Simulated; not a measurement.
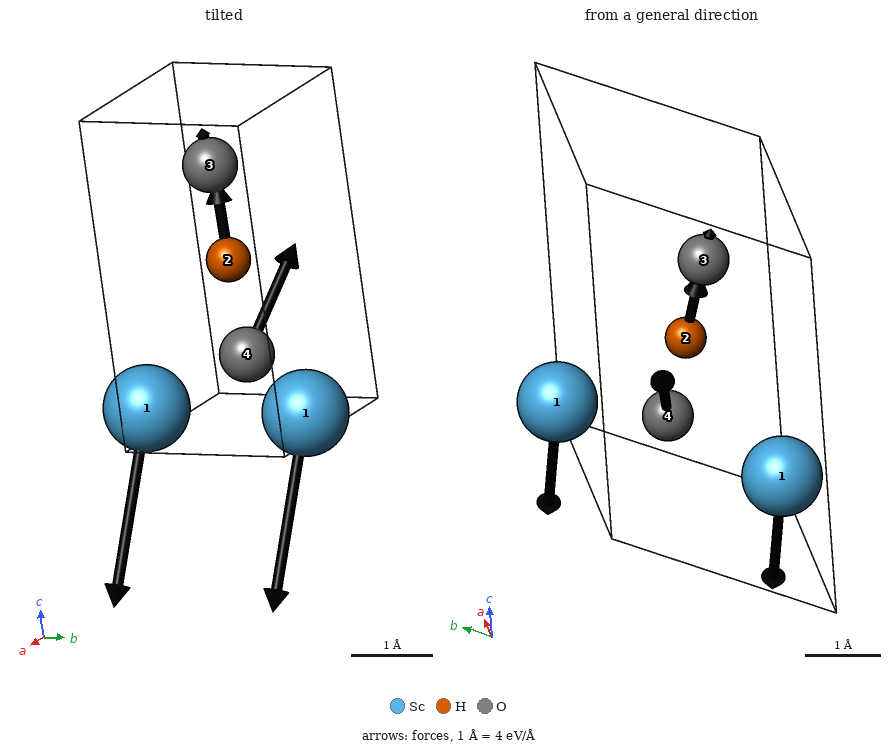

The image is a spheres-only drawing of a crystal, viewed slightly off an axis and from a general direction. The cell (the run's own, in a reduced setting) is drawn as a box. The arrows are the computed forces on the atoms.

System: ScHO2. Calculation details: DFT PBE+D3(BJ), scalar-relativistic, plane waves, PAW; an energy cutoff of 420 eV, k-points about 0.25 Å⁻¹ apart, Gaussian smearing of 0.05 eV, no spin polarisation.

Q: Is the structure at a minimum of the energy?

A: No. The atoms still feel forces of up to about 8.1 eV/Å, far above a usual threshold of 0.01 to 0.03 eV/Å.

Q: Name the atom under the greatest force.

A: Sc1, about 8.1 eV/Å.

The cell started as a structure listed in the Materials Project. The cell was then strained or its atoms displaced on purpose. It went into a calculation with the program.

The PBE+D3(BJ) single point behind this (4 atoms in its input) took 17 s of wall time on one thread (processor not recorded). The command was `dft run input.yaml --threads 1 --pin off --max-ram 1228MiB --backend cpu --events-out ev --progress --plain --runs-dir out`. The program was a development build.
